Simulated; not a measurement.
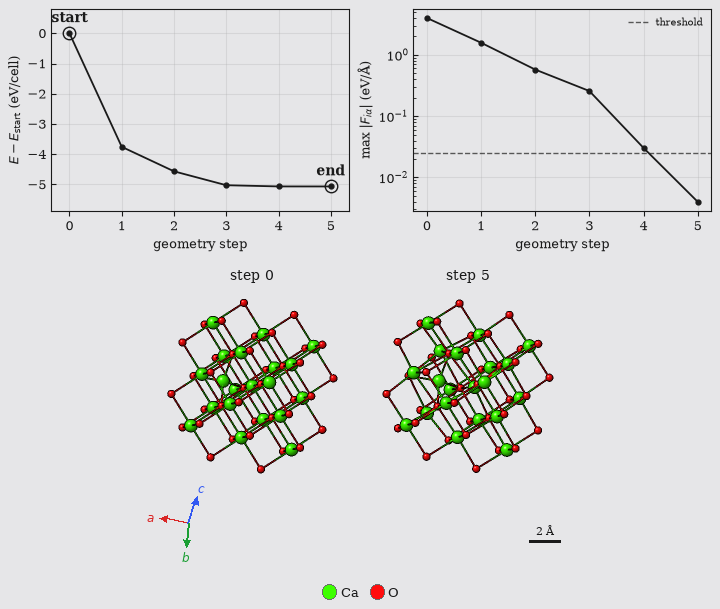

First and last geometry of a relaxation of a defect cell of composition Ca$_{17}$O$_{16}$, with the history of the run. Style: ball-and-stick. Shown: the atoms within 5.8 Å of the atom that moves most (axes of the cell of the calculation (origin shifted)), from a free direction.

Case: Ca interstitial, charge +0, atoms relaxed at the host's cell.

Method: DFT PBE, scalar-relativistic, plane waves, PAW. (plane-wave cutoff 420 eV; k-point mesh 2 × 2 × 2; occupations gaussian; smearing width 0.01 eV; mesh shifted by (0.5, 0.5, 0.5); no spin polarisation; atoms relaxed in a fixed cell; force threshold 0.025 eV/Å; at most 45 steps)

Read the history and describe the run.

It converged. The energy falls by 5.066 eV per cell of the calculation in 5 geometry steps. The largest force component goes from 4 to 0.004 eV/Å. The largest moves, 0.44 Å, are those of Ca atoms. By element the largest moves are Ca 0.44 Å, O 0.07 Å. The cell stays as it was. Near-neighbour distances that change, for instance: Ca–Ca 3.416 → 4.130 Å, Ca–Ca 2.092 → 2.529 Å, Ca–O 2.415 → 2.720 Å, Ca–Ca 3.416 → 3.131 Å. Among the angles between lasting bonds that change: O–Ca–O 180.0° → 165.4°, O–Ca–O 90.0° → 100.8°, O–Ca–O 90.0° → 80.5°.

Limits of the set-up: the k-point mesh may be coarse for a cell with partly filled bands; the periodic images lie only 8.4 Å apart, so the values are limited by the cell's size.

The PBE relaxation behind this (33 atoms in its input) took 27 s of wall time on 4 threads of Intel Xeon Platinum 8488C (Sapphire Rapids), with a peak memory of 1.1 GiB. Launch command: `dft run input.yaml --threads 4 --pin off --max-ram 6144MiB --backend cpu --events-out ev --progress --plain --runs-dir out`. The machine was shared with other jobs. The program was a development build.
